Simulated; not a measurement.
## What a change does: geometry relaxation on In15GaP16

System: In15GaP16 (defect cell, 32 atoms in the cell, total charge +1).
Method of the first run: DFT PBE, scalar-relativistic, plane waves, PAW, spin-polarised.

The structure derives from a Materials Project entry. Text and figures count atoms from 1; the logs count them from 0 in places.

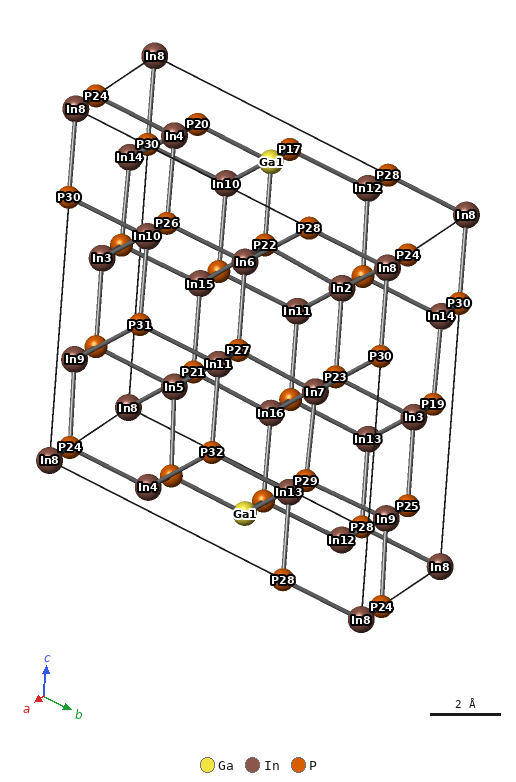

Fig. 1: The structure as given in the input (ball-and-stick view of the cell of the calculation, seen slightly off an axis; atoms are numbered from 1 in the order of the input).

**The input, the first run**
```yaml
crystal:
  lattice:
    - [-5.9597880289, 5.9597880289, 5.9597880289]
    - [5.9597880289, -5.9597880289, 5.9597880289]
    - [5.9597880289, 5.9597880289, -5.9597880289]
  atoms:
    - { symbol: Ga, position: [0.5, 0.5, 0.0], spin: 0.2 }
    - { symbol: In, position: [0.5, 0.7482702915, 0.7527700129] }
    - { symbol: In, position: [0.5, 0.0, 0.5] }
    - { symbol: In, position: [0.7482702915, 0.2527700129, 0.0] }
    - { symbol: In, position: [0.5, 0.2527700129, 0.2482702915] }
    - { symbol: In, position: [0.7482702915, 0.5, 0.7527700129] }
    - { symbol: In, position: [0.7472299871, 0.7472299871, 0.4955002787] }
    - { symbol: In, position: [0.0, 0.0, 0.0] }
    - { symbol: In, position: [0.7472299871, -0.0044997213, 0.2472299871] }
    - { symbol: In, position: [0.0044997213, 0.2517297085, 0.7517297085] }
    - { symbol: In, position: [0.0, 0.5, 0.5] }
    - { symbol: In, position: [0.2527700129, 0.7482702915, 0.0] }
    - { symbol: In, position: [-0.0044997213, 0.7472299871, 0.2472299871] }
    - { symbol: In, position: [0.2517297085, 0.0044997213, 0.7517297085] }
    - { symbol: In, position: [0.2517297085, 0.2517297085, 0.5044997213] }
    - { symbol: In, position: [0.2527700129, 0.5, 0.2482702915] }
    - { symbol: P, position: [0.2639595989, 0.5, 0.0], spin: 0.2 }
    - { symbol: P, position: [0.2507894775, 0.7524341817, 0.7507894775] }
    - { symbol: P, position: [0.2475658183, -0.0016447042, 0.4983552958] }
    - { symbol: P, position: [0.5, 0.2639595989, 0.0], spin: 0.2 }
    - { symbol: P, position: [0.2507894775, 0.2507894775, 0.2524341817] }
    - { symbol: P, position: [0.5, 0.5, 0.7639595989], spin: 0.2 }
    - { symbol: P, position: [0.5, 0.7492105225, 0.5016447042] }
    - { symbol: P, position: [0.7492105225, 0.0016447042, 0.0] }
    - { symbol: P, position: [0.5, 0.0016447042, 0.2492105225] }
    - { symbol: P, position: [0.7524341817, 0.2507894775, 0.7507894775] }
    - { symbol: P, position: [0.7492105225, 0.5, 0.5016447042] }
    - { symbol: P, position: [0.0016447042, 0.7492105225, 0.0] }
    - { symbol: P, position: [0.7360404011, 0.7360404011, 0.2360404011], spin: 0.2 }
    - { symbol: P, position: [-0.0016447042, -0.0016447042, 0.7475658183] }
    - { symbol: P, position: [-0.0016447042, 0.2475658183, 0.4983552958] }
    - { symbol: P, position: [0.0016447042, 0.5, 0.2492105225] }
  host:
    lattice:
      - [0.0, 2.9798940145, 2.9798940145]
      - [2.9798940145, 0.0, 2.9798940145]
      - [2.9798940145, 2.9798940145, 0.0]
    atoms:
      - { symbol: In, position: [0.0, 0.0, 0.0] }
      - { symbol: P, position: [0.25, 0.25, 0.25] }
total_charge: 1
basis:
  ecutwfc: 420
  xc_grid: 2
kpoints:
  mp_grid: { grid: [4, 4, 4], shift: [0.5, 0.5, 0.5] }
hamiltonian:
  xc: pbe
scf:
  occupations: { method: gaussian, width: 0.02 }
output:
  forces: true
  stress: false
  eigenvalues: true
  populations: true
  charged_corrections:
    defect_position: [0.5, 0.5, 0.0]
    epsilon: [[15.0794, 0.0, 0.0], [0.0, 15.0794, 0.0], [0.0, 0.0, 15.0794]]
  write_density: true
  write_potential: true
  elf: true
  volumetric_format: npy
magnetization:
  spin_polarized: true
relax:
  adjacent_minimum: "off"
  f_tol: 0.025
  max_steps: 45
```

Command:
```bash
dft run input.yaml --threads 4 --pin off --max-ram 8192MiB --backend cpu --events-out ev --progress --plain --runs-dir out
```

Hardware: 4 threads of Arm Neoverse V1, 24 GiB of memory available, shared host.

**Output, shortened to warnings, some set-up lines, iterations and results (the first run)**
```
WARN: the starting moments were not kept: the SCF closed with an absolute magnetisation of 9.7e-4 μB, where they sum to 1 μB in size (5 sites). That is at most 0.1 of that sum. Measured as dr2_m measures the in/out step, that magnetisation stands 1.0e-8 eV from none, at or under the dr2_threshold of 1.6e-5 eV: it is no larger than a step whose dr2_m would equal this threshold. The system may hold …
Basis set: ecut = 420 eV, 16487 PW (Γ), exchange–correlation on 144×144×144 points (8 copies of the dense FFT grid, shifted against one another)
Symmetry: 24 space group operations
k-points: 6 of 64 (time reversal used)
Initial density: superposition of atomic densities (chi_scale 0.1, normalization cell)
[...]
SCF iter   1: F=—  HF=-99860.565537 eV  |F-HF|=—  |Δ(HF+E_count)|=         —  Δρ=1.97e-2 (↑1.85e-2 ↓1.97e-2)  dr2=1.87e1  dr2_m=9.58e-2  M=0.117 μB ∫|m|=0.227 μB  β_m=0.30  …
SCF iter   2: F=—  HF=-99857.262618 eV  |F-HF|=—  |Δ(HF+E_count)|=    3.30e0  Δρ=1.36e-2 (↑1.28e-2 ↓1.36e-2)  dr2=7.59e0  dr2_m=4.87e-2  M=0.102 μB ∫|m|=0.189 μB  β_m=0.30  …
SCF iter   3: F=—  HF=-99855.546440 eV  |F-HF|=—  |Δ(HF+E_count)|=    1.72e0  Δρ=4.94e-3 (↑4.80e-3 ↓4.94e-3)  dr2=5.80e-1  dr2_m=2.48e-2  M=0.078 μB ∫|m|=0.151 μB  β_m=0.30  …
SCF iter   4: F=—  HF=-99855.548335 eV  |F-HF|=—  |Δ(HF+E_count)|=   1.89e-3  Δρ=1.93e-3 (↑1.93e-3 ↓1.64e-3)  dr2=4.84e-2  dr2_m=1.27e-2  M=0.063 μB ∫|m|=0.124 μB  β_m=0.30  …
SCF iter   5: F=—  HF=-99855.564683 eV  |F-HF|=—  |Δ(HF+E_count)|=   1.63e-2  Δρ=1.31e-3 (↑1.31e-3 ↓1.21e-3)  dr2=1.97e-2  dr2_m=6.55e-3  M=0.052 μB ∫|m|=0.103 μB  β_m=0.30  …
[... 12 lines ...]
SCF iter   4: F=—  HF=-99855.589161 eV  |F-HF|=—  |Δ(HF+E_count)|=   2.01e-4  Δρ=5.67e-6 (↑5.67e-6 ↓5.49e-6)  dr2=1.48e-6  dr2_m=6.83e-10  M=0.000 μB ∫|m|=0.000 μB  β_m=0.68  …
SCF iter   5: F=—  HF=-99855.589161 eV  |F-HF|=—  |Δ(HF+E_count)|=   2.04e-7  Δρ=2.18e-6 (↑2.18e-6 ↓2.17e-6)  dr2=1.84e-7  dr2_m=1.38e-10  M=0.000 μB ∫|m|=0.000 μB  β_m=0.67  …
SCF iter   6: F=-99855.589161 eV  HF=-99855.589161 eV  |F-HF|=3.45e-8  |Δ(HF+E_count)|=   7.26e-8  Δρ=1.10e-6 (↑1.10e-6 ↓1.09e-6)  dr2=4.47e-8  dr2_m=4.16e-11  M=0.000 μB …
SCF 2 converged in 6 iterations: F = -99855.589161 eV  dr2 = 4.47e-8
relax step   2: F+E_penalty+E_count = -99855.58916118 eV  Δ(F+E_penalty+E_count) = -8.868e-4 eV  max|allowed force component| = 1.877e-2 eV/Å  Δτ_max = 0.0040 Å  (6 SCF …
SCF converged after 6 iterations
Magnetization: 0.0000 μB (143.5000 up, 143.5000 down)
Absolute magnetization: 0.0001 μB (∫|ρ↑−ρ↓|, with the PAW one-centre terms)
Spin contamination: 0.0000 ħ² per cell (⟨S²⟩ above its minimum at these occupations)
Per-site moments (μB) at R_I (Å): [(-7.476461939986577e-8, 1.0047858164711128), (-1.0904169882332911e-7, 1.0662371893744529), (-1.3894015805961208e-7, 1.0690685175373513), (-1.0904169897388507e-7, 1.066237189374453), (-1.0904169897908154e-7, 1.0662371893744527), (-1.0904169897669471e-7, …
Free energy (F): -99855.589161 eV
Harris-Foulkes:  -99855.589161 eV  (|F-HF|=3.45e-8)
Internal energy: -99855.586733 eV  (E = F + TS)
E sigma→0 (E₀):  -99855.587947 eV
Entropy (-TS):   -0.002428 eV (-0.076 meV/atom)
Fermi energy:    5.953178 eV
--- Per-component energies (eV) ---
  E_band       = -1028.534889
  E_kinetic    = 4847.459518
  E_local      = -23817.226519  (includes V_loc(G=0)·N_el)
  E_nonlocal   = 6474.333317
  E_hartree    = 9527.896258
  E_xc         = -4256.773364
  E_vxc        = -2486.597923  (∫ρ·V_xc dr)
  E_paw        = -73434.296741  (= ΣΔE_a)
  E_vpaw       = -5102.291124  (= ΣTr[D̂ρ^β])
  E_aug_tail   = 0.000312  (compensation charges beyond the density's cutoff)
  E_ewald      = -19196.979515
  E_smearing   = -0.002428  (= −TS)
  E_closure    = 0.000000  (closes the sum)
  E_deformation_potential = 12.291457  (in the stress; not in F)
  Σ components = -99855.589161   (vs F -99855.589161, Δ=0.00e0)
--- Forces (eV/Å), atoms counted from 1 ---
[...]
```

The input of the second run differs as follows (lines with − go, lines with + come):
```diff
-total_charge: 1
+total_charge: -1
```

What does this change do to the results?

The total energies belong to different systems, so their difference says nothing on which is more stable or more accurate. A charged cell is computed with a uniform neutralising background, so its energy and pressure depend on the cell and aren't those of a real crystal. The number of SCF iterations is the same.

**Output, shortened to warnings, some set-up lines, iterations and results (the second run)**
```
WARN: the starting moments were not kept: the SCF closed with an absolute magnetisation of 6.2e-4 μB, where they sum to 1 μB in size (5 sites). That is at most 0.1 of that sum. Measured as dr2_m measures the in/out step, that magnetisation stands 7.0e-9 eV from none, at or under the dr2_threshold of 1.6e-5 eV: it is no larger than a step whose dr2_m would equal this threshold. The system may hold …
Basis set: ecut = 420 eV, 16487 PW (Γ), exchange–correlation on 144×144×144 points (8 copies of the dense FFT grid, shifted against one another)
Symmetry: 24 space group operations
k-points: 6 of 64 (time reversal used)
Initial density: superposition of atomic densities (chi_scale 0.1, normalization cell)
[...]
SCF iter   1: F=—  HF=-99848.953235 eV  |F-HF|=—  |Δ(HF+E_count)|=         —  Δρ=2.01e-2 (↑1.97e-2 ↓2.01e-2)  dr2=2.43e1  dr2_m=9.67e-2  M=0.095 μB ∫|m|=0.189 μB  β_m=0.30  …
SCF iter   2: F=—  HF=-99844.944298 eV  |F-HF|=—  |Δ(HF+E_count)|=    4.01e0  Δρ=1.48e-2 (↑1.43e-2 ↓1.48e-2)  dr2=1.20e1  dr2_m=4.89e-2  M=0.076 μB ∫|m|=0.151 μB  β_m=0.30  …
SCF iter   3: F=—  HF=-99841.932299 eV  |F-HF|=—  |Δ(HF+E_count)|=    3.01e0  Δρ=5.42e-3 (↑5.14e-3 ↓5.42e-3)  dr2=6.44e-1  dr2_m=2.48e-2  M=0.060 μB ∫|m|=0.121 μB  β_m=0.30  …
SCF iter   4: F=—  HF=-99841.809272 eV  |F-HF|=—  |Δ(HF+E_count)|=   1.23e-1  Δρ=2.24e-3 (↑2.24e-3 ↓1.90e-3)  dr2=1.11e-1  dr2_m=1.27e-2  M=0.047 μB ∫|m|=0.095 μB  β_m=0.30  …
SCF iter   5: F=—  HF=-99841.840360 eV  |F-HF|=—  |Δ(HF+E_count)|=   3.11e-2  Δρ=1.56e-3 (↑1.56e-3 ↓1.48e-3)  dr2=4.78e-2  dr2_m=6.52e-3  M=0.036 μB ∫|m|=0.075 μB  β_m=0.30  …
[... 12 lines ...]
SCF iter   4: F=—  HF=-99841.885124 eV  |F-HF|=—  |Δ(HF+E_count)|=   2.34e-4  Δρ=4.69e-6 (↑4.69e-6 ↓4.67e-6)  dr2=8.15e-7  dr2_m=1.77e-10  M=-0.000 μB ∫|m|=0.000 μB  β_m=0.66 …
SCF iter   5: F=—  HF=-99841.885124 eV  |F-HF|=—  |Δ(HF+E_count)|=   1.42e-7  Δρ=2.46e-6 (↑2.45e-6 ↓2.46e-6)  dr2=2.10e-7  dr2_m=3.57e-11  M=-0.000 μB ∫|m|=0.000 μB  β_m=0.71 …
SCF iter   6: F=-99841.885125 eV  HF=-99841.885125 eV  |F-HF|=2.42e-8  |Δ(HF+E_count)|=   1.47e-7  Δρ=8.12e-7 (↑8.08e-7 ↓8.12e-7)  dr2=3.46e-8  dr2_m=2.02e-12  M=-0.000 μB …
SCF 2 converged in 6 iterations: F = -99841.885125 eV  dr2 = 3.46e-8
relax step   2: F+E_penalty+E_count = -99841.88512465 eV  Δ(F+E_penalty+E_count) = -5.044e-4 eV  max|allowed force component| = 1.013e-2 eV/Å  Δτ_max = 0.0047 Å  (6 SCF …
SCF converged after 6 iterations
Magnetization: -0.0000 μB (144.5000 up, 144.5000 down)
Absolute magnetization: 0.0000 μB (∫|ρ↑−ρ↓|, with the PAW one-centre terms)
Spin contamination: 0.0000 ħ² per cell (⟨S²⟩ above its minimum at these occupations)
Per-site moments (μB) at R_I (Å): [(1.640880505899839e-7, 1.0049874786242745), (1.5618964188249e-8, 1.0655604755971402), (-2.5843906109356732e-9, 1.0701386749021402), (1.5618964107370658e-8, 1.0655604755971402), (1.5618964105074067e-8, 1.06556047559714), (1.561896417407165e-8, 1.0655604755971402), …
Free energy (F): -99841.885125 eV
Harris-Foulkes:  -99841.885125 eV  (|F-HF|=2.42e-8)
Internal energy: -99841.883123 eV  (E = F + TS)
E sigma→0 (E₀):  -99841.884124 eV
Entropy (-TS):   -0.002002 eV (-0.063 meV/atom)
Fermi energy:    7.866193 eV
--- Per-component energies (eV) ---
  E_band       = -1010.974387
  E_kinetic    = 4873.775697
  E_local      = -23824.532237  (includes V_loc(G=0)·N_el)
  E_nonlocal   = 6480.387728
  E_hartree    = 9535.580113
  E_xc         = -4278.091698
  E_vxc        = -2514.023259  (∫ρ·V_xc dr)
  E_paw        = -73432.491552  (= ΣΔE_a)
  E_vpaw       = -5097.741851  (= ΣTr[D̂ρ^β])
  E_aug_tail   = 0.000312  (compensation charges beyond the density's cutoff)
  E_ewald      = -19196.511486
  E_smearing   = -0.002002  (= −TS)
  E_closure    = -0.000000  (closes the sum)
  E_deformation_potential = -12.291457  (in the stress; not in F)
  Σ components = -99841.885125   (vs F -99841.885125, Δ=0.00e0)
--- Forces (eV/Å), atoms counted from 1 ---
[...]
```

**The two runs side by side**

```tsv
quantity	the first run	the second run
outcome	converged	converged
free energy per atom (eV)	−3120.4872	−3120.0589
gap on the mesh (eV)	0.00	0.00
net moment of the cell (μB)	0.00	0.00
absolute moment of the cell (μB)	0.00	0.00
largest force (eV/Å)	0.019	0.014
SCF iterations	18	18
irreducible k-points	6	6
wall time (shared host)	5.2 min	5.2 min
```

For both runs: Warnings: starting moments were lost or changed.
